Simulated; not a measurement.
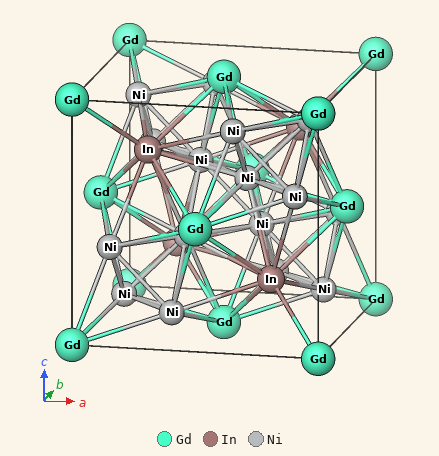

Structure drawing (ball-and-stick), viewed slightly off an axis. The wireframe shows the conventional unit cell.

Cell dimensions are a = 6.965 Å, b = 6.965 Å, c = 6.965 Å, α = 90.00°, β = 90.00°, γ = 90.00°.

Connected in the drawing: Gd–In up to 3.31 Å, Gd–Ni up to 3.24 Å, In–Ni up to 3.23 Å, Ni–Ni up to 2.74 Å (cut-off distances).

The composition is GdInNi4.

> What lattice type does the structure have?

Face-centred cubic.

> What is Ni bonded to?

Each Ni has six Ni, three Gd and three In (about 2.5 Å to Ni, 2.9 Å to Gd, 2.9 Å to In).

> Describe the bonded network.

The bonds build a three-dimensional framework.

It goes back to a structure listed in the Materials Project. Earlier steps of the study, as a rule a relaxation of our own, may have changed the cell and positions, so they can lie some per cent off the listed ones. It went into a calculation with the program.

The PBEsol single point behind this (24 atoms in its input) needed 36 s of wall time on 8 threads of Arm Neoverse V2, with a peak memory of 3.1 GiB. The host was shared, so the time is rough. The program was a development build.
